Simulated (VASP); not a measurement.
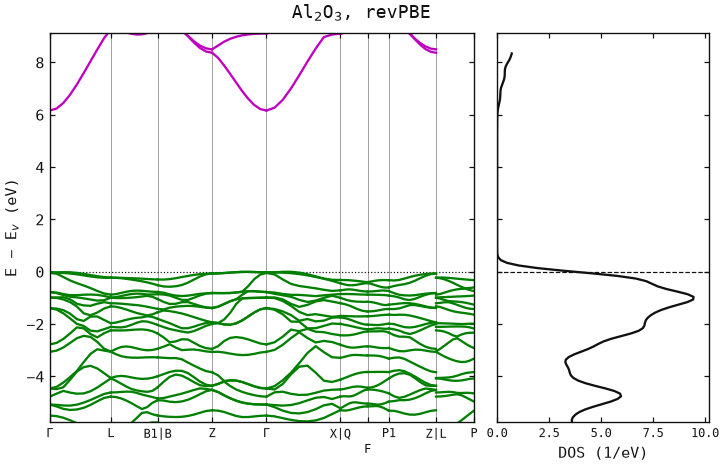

Write a caption that states what the plot shows.

Band structure and density of states of Al2O3, space group R-3 (No. 148), 10 atoms in the primitive cell (a = 4.798 Å, c = 13.388 Å (hexagonal axes)). Level of theory: revPBE, VASP PAW PBE potentials, release 64 (Al, O), no spin polarisation, no spin-orbit coupling, 7×7×7 k mesh, 520 eV cutoff, Fermi-Dirac smearing of 0.05 eV; code VASP. Energies are counted from the top of the valence band. The DOS curve is built from the levels of the k mesh with Gaussians 0.55 eV wide, which also blur the band edges; ripples of that width can come from the mesh.

The bands leave a gap. The gap along this path is 6.16 eV, from the valence-band top between Γ and X to the conduction-band bottom at Γ; the smallest direct gap, at Γ, is only slightly larger at 6.18 eV. At Γ the top valence band lies only 0.02 eV lower. The direct gaps are 6.18 eV at Γ and 8.44 eV at Z. Within the window shown, the tallest peak of the filled states lies 1.0 eV under the valence-band top, at about 9.4 states per eV and cell.

The PAW data sets were made with another functional. LDA, GGA and most meta-GGA functionals understate gaps. The usual form of Al2O3 is corundum. In reduced coordinates of the cell that was run, L is (0.5, 0, 0), B1 is (0.5, 0.231, −0.231), B is (0.769, 0.5, 0.231), Z is (0.5, 0.5, 0.5), X is (0.365, 0, −0.365), Q is (0.635, 0.365, 0), F is (0.5, 0.5, 0), P1 is (0.635, 0.635, 0.231) and P is (0.769, 0.365, 0.365).

Timing: the revPBE band structure behind this (10 atoms in its input) took 10 min on one MPI rank of Intel Xeon Platinum 8175M (Skylake/Cascade Lake). Launch command: `mpirun -np 1 vasp_std > vasp.out`. The host was shared with other jobs, which can slow a run.
